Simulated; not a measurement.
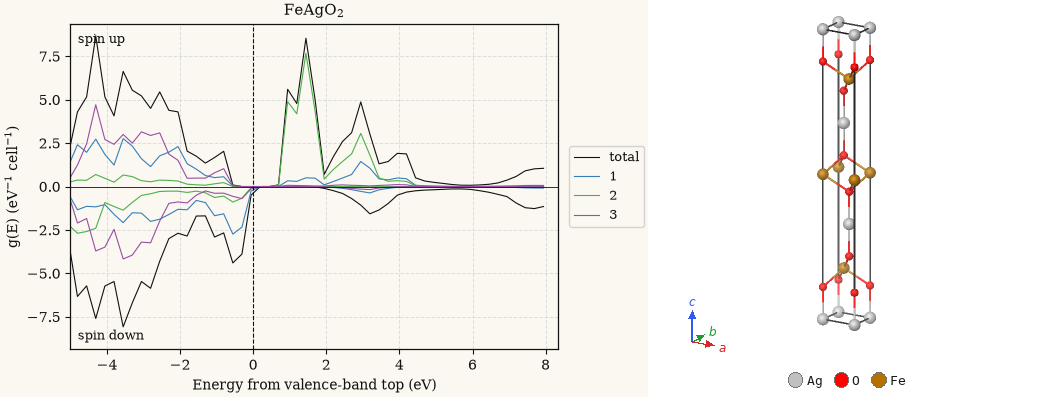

Density of states, beside the structure. Energies are counted from the top of the valence band. The partial curves are projected on Löwdin-orthogonalised atomic shells. Spin-down states are drawn negative.

Structure: FeAgO2, space group R-3m (No. 166), 8 atoms in the cell, a database entry, rescaled.

DFT with r2SCAN, PAW plane waves, spin-polarised, 4×7×6 k mesh, 500 eV cutoff, Fermi-Dirac smearing of 0.1 eV.

> Assign each number in the legend. The candidates: Ag 4d, Fe 3d, O 2p.

1 is O 2p; 2 is Fe 3d; 3 is Ag 4d.

> Metal or insulator, going by the density of states?

There is a gap; over the k points computed it is 0.70 eV.

Gaps of Fe, Co and Ni magnets come out somewhat low on these PAW datasets. This magnetic state lies 6 meV an atom above the lowest one found.

Run time: the run behind this (8 atoms in its input) took 3 min on one thread (processor not recorded). The program was a development build.
